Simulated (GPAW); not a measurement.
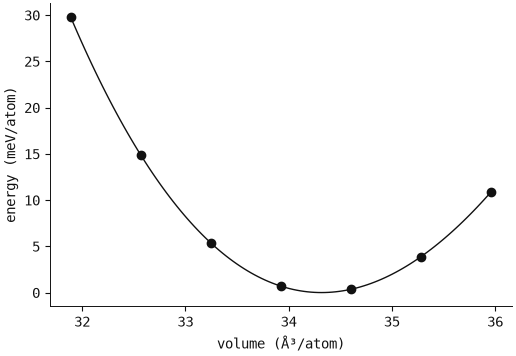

The figure shows the energy against volume for Te, space group P3_121 (No. 152).

Structure:
```
CELL_PARAMETERS angstrom
4.45400 0.00000 0.00000
-2.22700 3.85728 0.00000
0.00000 0.00000 5.92400
ATOMIC_POSITIONS crystal
Te 0.73100 0.73100 0.00000
Te 0.00000 0.26900 0.66667
Te 0.26900 0.00000 0.33333
```

Method: PAW DFT in plane waves, on a grid or in atomic orbitals, no spin polarisation; energies at scaled volumes of the given cell, shape and fractions fixed, counted from the fit's minimum, third-order Birch-Murnaghan fit (GPAW 26.7.0). Level: r2SCAN.

- k mesh: 6×6×4
- occupations: Fermi–Dirac
- smearing width: 0.05 eV
- potentials: GPAW PAW data sets (gpaw data 1.2.1)
- wave cutoff: 600 eV
- program settings: basis pw

From this curve and the settings, what does the calculation give for the pressure at the same points?

The pressure falls from 4.19 GPa at volume 31.89 Å³/atom to −2.05 GPa at 35.96 Å³/atom, and changes sign near 34.31 Å³/atom.

| volume (Å³/atom) | pressure (GPa) |
| --- | --- |
| 31.89 | 4.19 |
| 32.57 | 2.84 |
| 33.25 | 1.63 |
| 33.93 | 0.55 |
| 34.60 | −0.41 |
| 35.28 | −1.28 |
| 35.96 | −2.05 |

Keep in mind: the atomic fractions, and in a volume scan the shape, are frozen while scaling, which makes layered, chain and framework solids too stiff.

Time and hardware: the r2SCAN equation of state behind this (3 atoms in its input) needed 5 min of wall time on 4 MPI ranks of Arm Neoverse V2. The host was shared with other jobs, which can slow a run.
